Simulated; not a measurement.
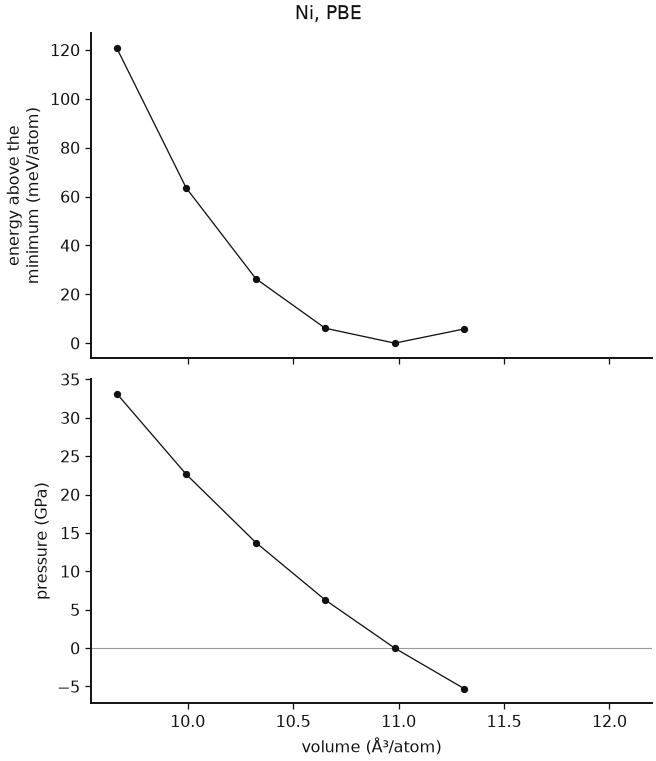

Plotted: energy above the minimum and pressure against volume for Ni, space group Im-3m (No. 229).

Cell as given: a = 2.425 Å, b = 2.425 Å, c = 2.425 Å, α = 109.47°, β = 109.47°, γ = 109.47°; 1 atom.

How it was computed, with an electronic-structure code: third-order Birch-Murnaghan fit to density functional energies at scaled volumes of the given relaxed cell, shape and atoms relaxed at each volume (as far as symmetry leaves them free); energies count from the fitted minimum; plane waves with PAW datasets, Γ-centred k mesh. Level: PBE, collinear spin. The state reached is ferromagnetic.

```
       setting     value
   wave cutoff    420 eV
        k mesh  22×22×22
   occupations  Gaussian
smearing width    0.1 eV
```

The points at volume 11.641 Å³/atom and 12.080 Å³/atom are left out of the plot. What values does the calculation give there?

| volume (Å³/atom) | energy above the minimum (meV/atom) | pressure (GPa) |
| --- | --- | --- |
| 11.641 | 21.5 | −9.69 |
| 12.080 | 55.2 | −14.46 |

Wall time of the runs, where recorded: PBE single point (7 runs), 9.2 to 10 s each; PBE cell relaxation, 41 s. They ran on one thread of Arm Neoverse V2. Each time covers all that its run computed. The hosts were shared with other jobs. The program was a development build.
